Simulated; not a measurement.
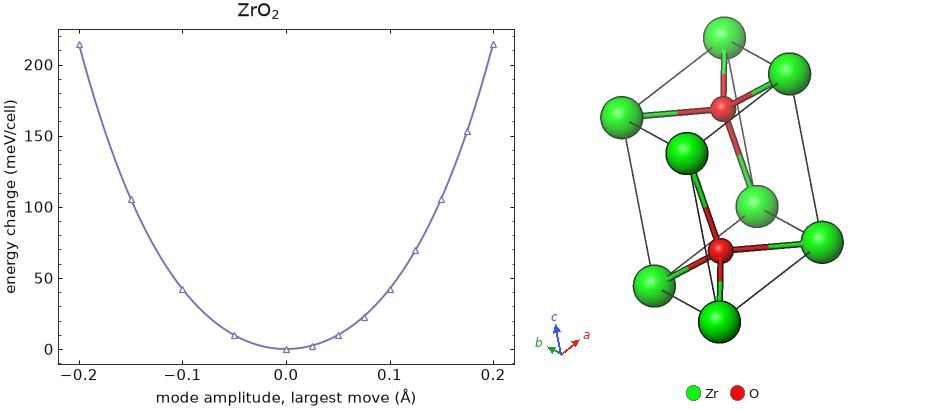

The plot gives the computed energy change against mode amplitude for ZrO₂, space group Fm-3m (No. 225). The cell is drawn beside the plot.

Structure:
```xyz
3
Lattice="0.0000 2.5579 2.5579 2.5579 0.0000 2.5579 2.5579 2.5579 0.0000" Properties=species:S:1:pos:R:3 pbc="T T T"
Zr    0.0000    0.0000    0.0000
O     1.2789    1.2789    1.2789
O     3.8368    3.8368    3.8368
```

Displacement pattern for amplitude 1 (x, y, z for each atom, in the order of the cell):
```tsv
atom	x	y	z
Zr1	-0.20	-0.20	-0.20
O2	0.58	0.58	0.58
O3	0.58	0.58	0.58
```

Calculation: a normal mode of the cell frozen into a crystal at growing amplitude, by plane-wave density functional theory with PAW datasets, free energies less that of the undisturbed cell; scalar-relativistic. Level: PBE, no spin polarisation.

- wave cutoff: 420 eV
- k mesh: 8×8×8
- occupations: Gaussian
- smearing width: 0.05 eV
- k shift: (0, 0, 0) (mesh steps)
- start: relaxed

The points at mode amplitude −0.15, −0.05, 0.1 and 0.2 follow from computed ones by symmetry.

Question: Is the starting structure at a minimum along this coordinate?

Answer: Yes: the energy rises on both sides of the starting structure, which is therefore a minimum along this path.

Question: What does the calculation give for the harmonic force constant k (E = k x²/2 near the start)?

Answer: 7.67 eV/Å².

The computed values:

```csv
"mode amplitude, largest move (Å)",energy change (meV/cell)
-0.200,214.5
-0.150,105.8
-0.100,42.2
-0.050,9.8
0.000,0.0
0.025,2.4
0.050,9.8
0.075,22.8
0.100,42.2
0.125,69.4
0.150,105.8
0.175,153.4
0.200,214.5
```

Timing: 9 of the runs behind this (PBE single point; inputs of 3 atoms) took 0.71 to 2.1 s of wall time each (median 1.4 s), on 2 threads of Arm Neoverse V2. Launch command: `dft run input.yaml --threads 2 --pin off --max-ram 5120MiB --backend cpu --events-out ev --progress --plain --runs-dir out`. The hosts were shared with other jobs. The program was a development build.
